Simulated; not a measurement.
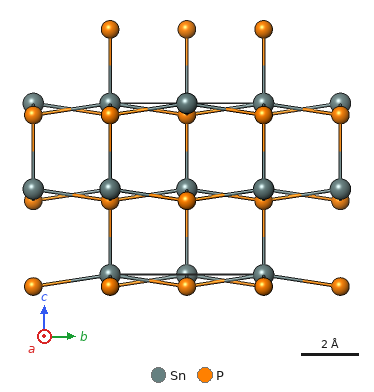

Crystalline SnP (set up in I4mm), before the relaxation. The picture is a ball-and-stick view of the cell of the calculation, seen along the a axis.

Case: 0 of 4 P sites taken by Bi, cell and atoms relaxed.

All numbers below come from DFT PBE, scalar-relativistic, plane waves, PAW.

Input file:
```yaml
crystal:
  lattice:
    - [3.8657892224, 3.8657892224, 0.0]
    - [-3.8657892224, 3.8657892224, 0.0]
    - [0.0, 0.0, 6.1044293159]
  atoms:
    - { symbol: Sn, position: [0.5, 0.0, 0.498166219] }
    - { symbol: Sn, position: [0.5, 0.5, 0.998166219] }
    - { symbol: Sn, position: [0.0, 0.5, 0.498166219] }
    - { symbol: Sn, position: [0.0, 0.0, 0.998166219] }
    - { symbol: P, position: [0.5, 0.0, 0.929833781] }
    - { symbol: P, position: [0.5, 0.5, 0.429833781] }
    - { symbol: P, position: [0.0, 0.5, 0.929833781] }
    - { symbol: P, position: [0.0, 0.0, 0.429833781] }
basis:
  ecutwfc: 420
kpoints:
  mp_grid: { grid: [6, 6, 6] }
hamiltonian:
  xc: pbe
scf:
  occupations: { method: gaussian, width: 0.1 }
output:
  forces: true
  stress: true
  eigenvalues: true
relax:
  adjacent_minimum: "off"
  f_tol: 0.015
  max_steps: 60
  cell: { stress_tol: 0.15 }
```

Command:
```bash
dft run input.yaml --threads 1 --pin off --max-ram 2560MiB --backend cpu --events-out ev --progress --plain --runs-dir out
```

Q: Predict the outcome.

A: The largest moves relative to the cell, 0.012 Å, are those of 8 atoms (Sn1, Sn2, Sn3, Sn4 and others). P6 goes along +c. By element the largest moves are P 0.012 Å, Sn 0.012 Å. The drawn cell changes as follows: a = b 5.467 → 5.477 Å (+0.2 %), c 6.104 → 6.053 Å (−0.8 %); the volume changes by −0.5 %. The space group stays I4mm (No. 107). The energy falls by 0.3 meV per atom in 1 accepted move (2 points after the start). Largest force component: 0.025 eV/Å at the start, 0.0014 eV/Å at the end. Pressure: −0.01 GPa at the start and −0.04 GPa at the end. The SCF was repeated once at an unchanged geometry on a basis and grid sized afresh for the cell, which shifted the energy by less than 0.05 meV per atom at most.

Step by step:

```tsv
step	E − E(0), meV/atom	largest force component, eV/Å	pressure, GPa	volume, Å³/atom	note
0	0.00	0.0254	-0.01	22.807	
1	-0.27	0.0013	-0.04	22.698	
2	-0.25	0.0014	-0.04	22.698	same geometry, new basis
```

The end point in the same view:

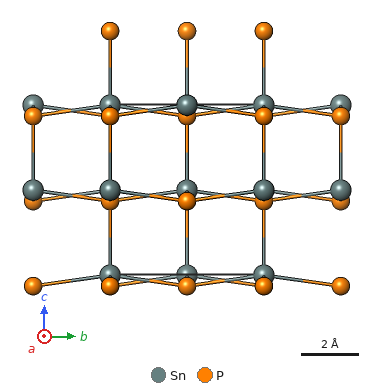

Run time: the PBE cell relaxation behind this (8 atoms in its input) needed 83 s of wall time on one thread of Arm Neoverse V2, with a peak memory of 0.53 GiB. The host was shared with other jobs. The program was a development build.
